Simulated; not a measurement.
In₆GaP₈: nudged elastic band (part 2 of 3)

Continued. System: In₆GaP₈ (defect cell, 15 atoms in the cell). Method: DFT PBE, scalar-relativistic, plane waves, PAW, no spin polarisation; cutoff 420 eV, 3×3×3 k-mesh, Gaussian smearing of 0.02 eV. The structure derives from a Materials Project entry. It belongs to a series of runs on one base structure; here: climbing-image band for the jump of Ga by 4.21 A.

Geometry of the input (Å; fractional positions):
```
0.0000  5.9598  -5.9598
-5.9598  0.0000  -5.9598
-5.9598  5.9598  0.0000
Ga 0.5395  -0.0395  0.4605
In 0.4708  0.5109  0.4968
In 0.0215  0.5109  0.4968
In 0.4708  -0.0032  0.0109
In 0.0215  0.9968  0.0109
In 0.5065  0.4935  -0.0065
In 0.0074  0.4926  -0.0074
P  0.6402  0.1092  0.1104
P  0.1019  0.1136  0.1826
P  0.6278  0.6201  0.1201
P  0.1320  0.6201  0.1201
P  0.4932  0.1411  0.6411
P  0.2247  0.1411  0.6411
P  0.6402  0.6104  0.6092
P  0.1019  0.6826  0.6136
```

## What the program printed, continued
```
NEB iter  19: max|band force component| = 3.570e-1 eV/Å  barrier→ = 2.1024 eV  barrier← = 2.1025 eV  CI = image 2  Δτ_max = 0.1982 Å  (27 SCF iters)
NEB image 1
SCF 58 converged in 12 iterations: F = -43415.403561 eV  dr2 = 3.65e-8
NEB image 2
SCF 59 converged in 10 iterations: F = -43414.653569 eV  dr2 = 3.87e-8
NEB image 3
SCF 60 converged in 10 iterations: F = -43415.363628 eV  dr2 = 4.62e-8
NEB iter  20: max|band force component| = 3.040e-1 eV/Å  barrier→ = 1.9517 eV  barrier← = 1.9518 eV  CI = image 2  Δτ_max = 0.1942 Å  (32 SCF iters)
NEB image 1
SCF 61 converged in 9 iterations: F = -43415.428735 eV  dr2 = 1.39e-8
NEB image 2
SCF 62 converged in 11 iterations: F = -43414.754078 eV  dr2 = 6.72e-8
NEB image 3
SCF 63 converged in 10 iterations: F = -43415.353306 eV  dr2 = 5.07e-8
NEB iter  21: max|band force component| = 1.594e-1 eV/Å  barrier→ = 1.8512 eV  barrier← = 1.8513 eV  CI = image 2  Δτ_max = 0.0539 Å  (30 SCF iters)
NEB image 1
SCF 64 converged in 9 iterations: F = -43415.427035 eV  dr2 = 6.75e-8
NEB image 2
SCF 65 converged in 10 iterations: F = -43414.764176 eV  dr2 = 1.54e-8
NEB image 3
SCF 66 converged in 6 iterations: F = -43415.356018 eV  dr2 = 8.53e-8
NEB iter  22: max|band force component| = 9.055e-2 eV/Å  barrier→ = 1.8411 eV  barrier← = 1.8412 eV  CI = image 2  Δτ_max = 0.0280 Å  (25 SCF iters)
NEB image 1
preconditioner: auto → LDOS  [insulator: Δε(μ)=0.082 eV  Ē_g=12.647 eV  σ=0.020 eV  W_gap=0.73  n_scr=64 (ndim 8)  ℏωp=20.7 eV  f_vac=0.033  D(μ)=9.96/eV (n_scr^D=58)  ε∞_Penn≈3.7  β→1.0]
SCF 67 converged in 8 iterations: F = -43415.426772 eV  dr2 = 7.04e-8
NEB image 2
preconditioner: auto → LDOS  [insulator: Δε(μ)=0.100 eV  Ē_g=12.563 eV  σ=0.020 eV  W_gap=0.63  n_scr=64 (ndim 8)  ℏωp=20.7 eV  f_vac=0.017  D(μ)=7.95/eV (n_scr^D=58)  ε∞_Penn≈3.7  β→1.0]
SCF 68 converged in 8 iterations: F = -43414.767350 eV  dr2 = 2.90e-8
NEB image 3
iter 1 solved again at ethr=4.34e-7 eV; its pass at ethr=3.10e-3 eV (dr2=5.68e-4 eV) is discarded
SCF iter   1: F=—  HF=-43415.357772 eV  |F-HF|=—  |Δ(HF+E_count)|=         —  Δρ=4.34e-4  dr2=6.17e-4  ethr=4.34e-7  ⟨swp⟩=5.2  Hψ=4705  notcnv=0
preconditioner: auto → LDOS  [insulator: Δε(μ)=0.066 eV  Ē_g=12.560 eV  σ=0.020 eV  W_gap=0.77  n_scr=64 (ndim 8)  ℏωp=20.7 eV  f_vac=0.054  D(μ)=11.23/eV (n_scr^D=64)  ε∞_Penn≈3.7  β→1.0]
SCF iter   2: F=—  HF=-43415.357720 eV  |F-HF|=—  |Δ(HF+E_count)|=   5.17e-5  Δρ=1.66e-4  dr2=1.79e-4  ethr=4.34e-7  ⟨swp⟩=2.0  Hψ=1981  notcnv=0
SCF iter   3: F=—  HF=-43415.357682 eV  |F-HF|=—  |Δ(HF+E_count)|=   3.80e-5  Δρ=7.42e-5  dr2=5.08e-5  ethr=1.37e-7  ⟨swp⟩=2.0  Hψ=1981  notcnv=0
SCF iter   4: F=—  HF=-43415.357864 eV  |F-HF|=—  |Δ(HF+E_count)|=   1.82e-4  Δρ=2.98e-5  dr2=9.11e-6  ethr=3.88e-8  ⟨swp⟩=2.9  Hψ=2199  notcnv=0
SCF iter   5: F=—  HF=-43415.357862 eV  |F-HF|=—  |Δ(HF+E_count)|=   1.32e-6  Δρ=1.53e-5  dr2=2.93e-6  ethr=6.95e-9  ⟨swp⟩=2.1  Hψ=1535  notcnv=0
SCF iter   6: F=—  HF=-43415.357862 eV  |F-HF|=—  |Δ(HF+E_count)|=   2.58e-7  Δρ=9.97e-6  dr2=1.43e-6  ethr=2.24e-9  ⟨swp⟩=2.5  Hψ=1576  notcnv=0
SCF iter   7: F=—  HF=-43415.357862 eV  |F-HF|=—  |Δ(HF+E_count)|=   1.98e-7  Δρ=5.69e-6  dr2=3.90e-7  ethr=1.10e-9  ⟨swp⟩=2.3  Hψ=1531  notcnv=0
SCF iter   8: F=-43415.357862 eV  HF=-43415.357862 eV  |F-HF|=4.05e-8  |Δ(HF+E_count)|=   4.62e-8  Δρ=2.52e-6  dr2=6.00e-8  ethr=7.63e-11  ⟨swp⟩=3.2  Hψ=4549  notcnv=0
SCF 69 converged in 8 iterations: F = -43415.357862 eV  dr2 = 6.00e-8
NEB image 1
NSCF: frozen V_eff on 14 k-points
NEB image 3
NSCF: frozen V_eff on 14 k-points
NEB image 2
NSCF: frozen V_eff on 14 k-points
the band table was solved once a step of the walk had ended and its energy, with any forces and stress, was formed, with the checks that follow a solve (5129 applications of the Hamiltonian). They found nothing against the state; the energy, forces and stress were not computed again (output.eigenvalues in the input reference)
NEB iter  23: max|band force component| = 4.311e-2 eV/Å  barrier→ = 1.8379 eV  barrier← = 1.8380 eV  CI = image 2  Δτ_max = 0.0000 Å  (24 SCF iters)
```

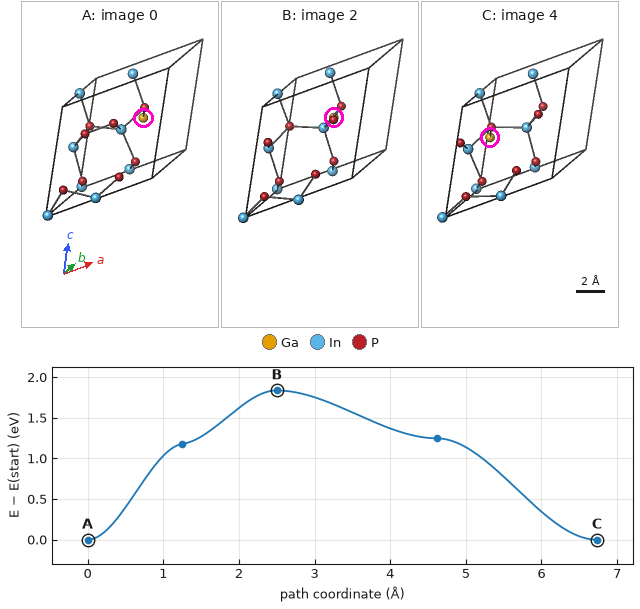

Figure 1. Images of the last band (counted from 0; ball-and-stick, reduced simulation cell, seen slightly off an axis), with the moving atom and its periodic copies ringed, above the energy along the path; the line is a cubic interpolation that uses the forces. The highest image is number 2, 1.838 eV above the start and 1.838 eV above the end (the climbing image); start and end have the same energy. The path is 6.73 Å long, and Ga1 moves most (4.21 Å). The band converged in 23 iterations.

```
SCF converged after 8 iterations
Free energy (F): -43414.767350 eV
Harris-Foulkes:  -43414.767350 eV  (|F-HF|=1.35e-8)
Internal energy: -43414.765761 eV  (E = F + TS)
E sigma→0 (E₀):  -43414.766556 eV
Entropy (-TS):   -0.001590 eV (-0.106 meV/atom)
Fermi energy:    5.061574 eV
--- Per-component energies (eV) ---
  E_band       = -576.657891
  E_kinetic    = 2108.424485
  E_local      = -11767.686466  (includes V_loc(G=0)·N_el)
  E_nonlocal   = 2898.296386
  E_hartree    = 4800.409998
  E_xc         = -1836.964438
  E_vxc        = -1118.894989  (∫ρ·V_xc dr)
  E_paw        = -31476.565065  (= ΣΔE_a)
  E_vpaw       = -2297.616498  (= ΣTr[D̂ρ^β])
  E_aug_tail   = 0.000066  (compensation charges beyond the density's cutoff)
  E_ewald      = -8140.680727
  E_smearing   = -0.001590  (= −TS)
  E_closure    = 0.000000  (closes the sum)
  Σ components = -43414.767350   (vs F -43414.767350, Δ=0.00e0)
--- Forces (eV/Å), atoms counted from 1 ---
  atom   1  Ga     0.00698298     0.00461716    -0.00461729
  atom   2  In     0.00167527     0.02813949     0.00024675
  atom   3  In     0.01510855    -0.00038852    -0.00160332
  atom   4  In     0.00167524    -0.00024688    -0.02813956
  atom   5  In     0.01510831     0.00160319     0.00038858
  atom   6  In     0.00291786    -0.00311929     0.00311950
  atom   7  In    -0.03693237     0.00259960    -0.00259947
  atom   8  P     -0.00297437    -0.00169241     0.02717648
  atom   9  P      0.00221509     0.00402873     0.00421376
  atom  10  P      0.01522074     0.00365225    -0.00365213
  atom  11  P     -0.01158968     0.00022714    -0.00022696
  atom  12  P     -0.01102056     0.00087462    -0.00087465
  atom  13  P      0.00239232    -0.00890999     0.00890986
  atom  14  P     -0.00297417    -0.02717654     0.00169247
  atom  15  P      0.00221509    -0.00421385    -0.00402868
  max |Σ_I F_I| component: 2.03e-5 eV/Å
--- Band table (eV; the first three rows and the last of 14) ---
  k-point 0: bands = ["-9.6538", "-9.6148", "-9.5976", "-9.5462", "-9.5400", "-9.0465", "-9.0120", "-8.9992", "-8.9542", "-8.9536", "-8.9332", "-8.9004", "-8.8815", "-8.8727", "-8.8651", "-8.8630", "-8.8566", "-8.8376", "-8.8366", "-8.8353", "-8.8182", "-8.8087", "-8.8052", "-8.7895", "-8.7883", "-8.7854", "-8.7845", "-8.7677", "-8.7556", "-8.7446", "-8.7366", "-8.7231", "-8.7167", "-8.7079", "-8.7015", "-5.7911", "-4.4722", "-4.4328", "-4.3092", "-4.1292", "-3.8238", "-3.7894", "-3.6290", "-0.7317", "-0.2203", "-0.2009", "-0.1607", "-0.0539", "0.1477", "2.0918", "2.9364", "3.1354", "3.1972", "3.3337", "3.4645", "3.4968", "4.0875", "4.1410", "4.3786", "4.4973", "4.6202", "4.7105", "4.7288", "4.7859", "5.2334", "5.4417", "5.5039", "5.8643", "6.4744", "6.6810", "6.7618", "6.8903", "7.1055", "7.3922", "7.4928", "7.5686", "7.6337", "9.3362", "9.4627", "9.4685", "9.7243"]
  k-point 1: bands = ["-9.6535", "-9.6144", "-9.5975", "-9.5461", "-9.5396", "-9.0366", "-9.0031", "-8.9951", "-8.9559", "-8.9478", "-8.9296", "-8.8997", "-8.8864", "-8.8709", "-8.8667", "-8.8616", "-8.8535", "-8.8391", "-8.8350", "-8.8324", "-8.8164", "-8.8121", "-8.8066", "-8.7964", "-8.7936", "-8.7881", "-8.7821", "-8.7742", "-8.7602", "-8.7481", "-8.7339", "-8.7239", "-8.7177", "-8.7135", "-8.7068", "-5.5354", "-4.8595", "-4.3703", "-4.2346", "-4.1543", "-4.0280", "-3.8350", "-3.7498", "-0.4132", "-0.0098", "0.0589", "0.1459", "0.3252", "0.7437", "2.1110", "2.5147", "2.8193", "2.9043", "3.0927", "3.2574", "3.4016", "3.4585", "3.5571", "3.6315", "3.9576", "4.1714", "4.4100", "4.4950", "4.7080", "4.7426", "5.2257", "5.5856", "6.6664", "6.8665", "7.2098", "7.5503", "7.6207", "7.6667", "7.8231", "8.3370", "8.5193", "8.8257", "9.4129", "9.4743", "9.7076", "9.7917"]
  k-point 2: bands = ["-9.6535", "-9.6144", "-9.5975", "-9.5461", "-9.5396", "-9.0366", "-9.0031", "-8.9951", "-8.9559", "-8.9478", "-8.9296", "-8.8997", "-8.8864", "-8.8709", "-8.8667", "-8.8616", "-8.8535", "-8.8391", "-8.8350", "-8.8324", "-8.8164", "-8.8121", "-8.8066", "-8.7964", "-8.7936", "-8.7881", "-8.7821", "-8.7742", "-8.7602", "-8.7481", "-8.7339", "-8.7239", "-8.7177", "-8.7135", "-8.7068", "-5.5354", "-4.8595", "-4.3703", "-4.2346", "-4.1543", "-4.0280", "-3.8350", "-3.7498", "-0.4132", "-0.0098", "0.0589", "0.1459", "0.3252", "0.7437", "2.1110", "2.5147", "2.8193", "2.9043", "3.0927", "3.2574", "3.4016", "3.4585", "3.5571", "3.6315", "3.9576", "4.1714", "4.4100", "4.4950", "4.7080", "4.7426", "5.2257", "5.5856", "6.6664", "6.8665", "7.2098", "7.5503", "7.6207", "7.6667", "7.8231", "8.3370", "8.5193", "8.8257", "9.4129", "9.4743", "9.7076", "9.7917"]
  k-point 13: bands = ["-9.6536", "-9.6143", "-9.5974", "-9.5459", "-9.5398", "-9.0272", "-8.9931", "-8.9773", "-8.9567", "-8.9515", "-8.9347", "-8.9100", "-8.8732", "-8.8699", "-8.8658", "-8.8604", "-8.8534", "-8.8455", "-8.8393", "-8.8325", "-8.8208", "-8.8130", "-8.8117", "-8.8002", "-8.7929", "-8.7855", "-8.7853", "-8.7695", "-8.7657", "-8.7492", "-8.7382", "-8.7280", "-8.7238", "-8.7106", "-8.7056", "-5.2193", "-4.8848", "-4.7767", "-4.3913", "-4.2397", "-3.9133", "-3.8637", "-3.6777", "-0.3442", "0.0277", "0.0517", "0.5898", "1.0803", "1.4881", "1.7227", "2.2050", "2.4166", "2.6390", "2.8565", "3.0950", "3.3498", "3.3943", "3.5336", "3.6011", "3.7130", "3.7715", "3.9949", "4.1494", "4.3325", "4.4185", "5.0086", "5.2657", "7.1843", "7.6334", "7.8472", "8.1150", "8.4551", "8.4949", "8.6966", "8.7632", "8.9916", "9.1830", "9.2175", "9.4827", "9.5608", "9.6903"]
this run last wrote the band of iteration 23 to [file]; this run last wrote the band within `neb.f_tol` of iteration 8 to [file]
--- NEB band (5 images, 23 band iterations, 641 SCF iterations) ---
  forward barrier  = 1.837942 eV
  backward barrier = 1.837993 eV
  lagrangian_above_aufbau_ev (what the smearing adds, to first order; not taken off the barriers): saddle image -0.001589 eV, end points -0.001867 and -0.002027 eV
  climbing image's point = of an order that was not read
  energies are F+E_penalty+E_count in eV, relative to image 0
  image     s (Å)  Δ vs image 0  max|band force component| (eV/Å)
      0    0.0000      0.000000                                 —
      1    1.2521      1.178520                          7.267e-3
  *   2    2.5042      1.837942                          3.757e-2
      3    4.6182      1.247430                          4.311e-2
      4    6.7321     -0.000051                                 —
  climbing-image geometry (image 2):
  cell:  # Å, volume = 423.3723 Å³
    - [0.0, 5.9597880294, -5.9597880294]
    - [-5.9597880294, 0.0, -5.9597880294]
    - [-5.9597880294, 5.9597880294, 0.0]
  atoms:
    - { symbol: Ga, position: [0.43625078938235273, -0.008365544120703283, 0.4916344526434583] }
    - { symbol: In, position: [0.4992002667469959, 0.4806771950366099, 0.5087793986980202] }
    - { symbol: In, position: [-0.02256959161045588, 0.5027516685884185, 0.5052563365520338] }
    - { symbol: In, position: [0.4992002617042854, 0.008779394148637432, -0.01932279710977347] }
    - { symbol: In, position: [-0.022569583983578667, 1.0052563331726845, 0.002751662931237797] }
    - { symbol: In, position: [0.4711902569166675, 0.5106028885354468, 0.010602885283283237] }
    - { symbol: In, position: [-0.01537775913461717, 0.49698845366125644, -0.0030115512260856514] }
    - { symbol: P, position: [0.5940800229516401, 0.12839002847572173, 0.14717141108386428] }
    - { symbol: P, position: [0.12090658304312689, 0.12319695049416234, 0.11384592889933455] }
    - { symbol: P, position: [0.6093741614586858, 0.6292263159536566, 0.12922631796285144] }
    - { symbol: P, position: [0.09708156193983725, 0.6290153498135176, 0.12901534850389712] }
    - { symbol: P, position: [0.6946865976151222, 0.10976004593811867, 0.6097600519069437] }
    - { symbol: P, position: [0.07355982582633638, 0.1227035761236828, 0.6227035754863006] }
    - { symbol: P, position: [0.5940800189798616, 0.6471714171682401, 0.6283900296730489] }
    - { symbol: P, position: [0.12090658821374017, 0.6138459271105499, 0.6231969488115845] }
```

## The last band as extended XYZ (Å, eV, eV/Å)
```
15
Lattice="0.0000 5.9598 -5.9598 -5.9598 0.0000 -5.9598 -5.9598 5.9598 0.0000" Properties=species:S:1:pos:R:3:forces:R:3 image=0 energy=-43416.60529
Ga   -2.5087    5.9598   -2.9799    0.0023   0.0000   0.0000
In   -6.0054    5.7669   -5.8508    0.0082   0.0037  -0.0096
In   -6.0054    3.0889   -3.1728    0.0082  -0.0096   0.0037
In   -0.0456    2.8709   -2.7870    0.0082   0.0096  -0.0037
In   -6.0054    0.1929   -6.0688    0.0082  -0.0037   0.0096
In   -2.9029    2.9799   -5.9598   -0.0061   0.0000   0.0000
In   -2.8918    0.0000   -2.9799   -0.0154   0.0000   0.0000
P    -1.3084    4.4735   -4.4662    0.0026  -0.0004  -0.0004
P    -1.7657    1.6956   -1.2843   -0.0089  -0.0034  -0.0034
P    -4.4112    4.4575   -7.4374    0.0025   0.0014  -0.0014
P    -4.4112    1.5023   -4.4822    0.0025  -0.0014   0.0014
P    -4.6613    6.7600   -3.7801   -0.0030  -0.0001   0.0001
P    -4.6613    5.1596   -2.1797   -0.0030   0.0001  -0.0001
P    -7.2682    7.4461   -7.4534    0.0026   0.0004   0.0004
P    -7.7255    4.2642   -4.6755   -0.0089   0.0034   0.0034
15
Lattice="0.0000 5.9598 -5.9598 -5.9598 0.0000 -5.9598 -5.9598 5.9598 0.0000" Properties=species:S:1:pos:R:3:forces:R:3 image=1 energy=-43415.42677
Ga   -2.8631    5.8961   -2.9163    0.0054   0.0360  -0.0360
In   -5.9592    5.8651   -5.8667   -0.0079  -0.0230   0.0062
In   -5.9820    2.9663   -2.9879    0.0103   0.0096  -0.0078
In    0.0005    2.8868   -2.8852   -0.0079  -0.0062   0.0230
In   -5.9820    0.0080   -5.9462    0.0103   0.0078  -0.0096
In   -2.9784    2.9284   -5.9082    0.0146  -0.0017   0.0017
In   -2.9331   -0.0496   -2.9303   -0.0023   0.0004  -0.0004
P    -1.4942    4.4599   -4.3726    0.0171  -0.0018   0.0004
P    -1.5921    1.5240   -1.3684   -0.0236   0.0108   0.0171
P    -4.4543    4.4238   -7.4037    0.0096  -0.0023   0.0023
P    -4.4602    1.4347   -4.4146    0.0084   0.0082  -0.0082
P    -4.4175    7.2197   -4.2398   -0.0221  -0.0688   0.0688
P    -4.4565    4.6089   -1.6290   -0.0051   0.0484  -0.0484
P    -7.4540    7.3525   -7.4398    0.0171  -0.0004   0.0018
P    -7.5519    4.3483   -4.5039   -0.0236  -0.0171  -0.0108
15
Lattice="0.0000 5.9598 -5.9598 -5.9598 0.0000 -5.9598 -5.9598 5.9598 0.0000" Properties=species:S:1:pos:R:3:forces:R:3 image=2 energy=-43414.76735
Ga   -2.8802    5.5300   -2.5501    0.0070   0.0046  -0.0046
In   -5.8970    6.0073   -5.8399    0.0017   0.0281   0.0002
In   -6.0075    2.8767   -2.8618    0.0151  -0.0004  -0.0016
In    0.0628    2.8600   -3.0275    0.0017  -0.0002  -0.0281
In   -6.0075   -0.1181   -5.8566    0.0151   0.0016   0.0004
In   -3.1063    2.8714   -5.8513    0.0029  -0.0031   0.0031
In   -2.9440   -0.1096   -2.8703   -0.0369   0.0026  -0.0026
P    -1.6423    4.4177   -4.3058   -0.0030  -0.0017   0.0272
P    -1.4127    1.3991   -1.4548    0.0022   0.0040   0.0042
P    -4.5202    4.4019   -7.3818    0.0152   0.0037  -0.0037
P    -4.5177    1.3475   -4.3274   -0.0116   0.0002  -0.0002
P    -4.2882    7.7742   -4.7943   -0.0110   0.0009  -0.0009
P    -4.4425    4.1496   -1.1697    0.0024  -0.0089   0.0089
P    -7.6021    7.2857   -7.3976   -0.0030  -0.0272   0.0017
P    -7.3725    4.4347   -4.3790    0.0022  -0.0042  -0.0040
15
Lattice="0.0000 5.9598 -5.9598 -5.9598 0.0000 -5.9598 -5.9598 5.9598 0.0000" Properties=species:S:1:pos:R:3:forces:R:3 image=3 energy=-43415.35786
Ga   -2.4609    4.3333   -1.3534    0.0021  -0.0146   0.0146
In   -5.7534    6.1234   -5.9721    0.0024   0.0128   0.0025
In   -6.2499    2.7280   -2.9416   -0.0016  -0.0119   0.0052
In    0.2064    2.9922   -3.1435    0.0024  -0.0025  -0.0128
In   -6.2499   -0.0383   -5.7079   -0.0016  -0.0052   0.0119
In   -3.0130    2.8347   -5.8146    0.0036  -0.0025   0.0025
In   -2.8359   -0.0065   -2.9734   -0.0027   0.0011  -0.0011
P    -1.7835    4.4216   -4.0596    0.0032   0.0031   0.0065
P    -1.3633    1.6180   -1.5372   -0.0028   0.0166  -0.0021
P    -4.3079    4.4414   -7.4213    0.0054   0.0014  -0.0014
P    -4.5581    1.3693   -4.3492   -0.0023   0.0031  -0.0031
P    -4.3107    8.2340   -5.2542    0.0085  -0.0408   0.0408
P    -4.8316    3.7754   -0.7955   -0.0167   0.0438  -0.0438
P    -7.7433    7.0395   -7.4015    0.0032  -0.0065  -0.0031
P    -7.3230    4.5171   -4.5979   -0.0028   0.0021  -0.0166
```

A run of the PBE path search behind this (15 atoms in its input) took 11 min on 4 threads of Intel Xeon 6975P-C (Granite Rapids), with a peak memory of 2.5 GiB. The command was `dft run input.yaml --threads 4 --pin off --max-ram 10240MiB --backend cpu --events-out ev --progress --plain --runs-dir out`. The host was shared with other jobs. The program was a development build.
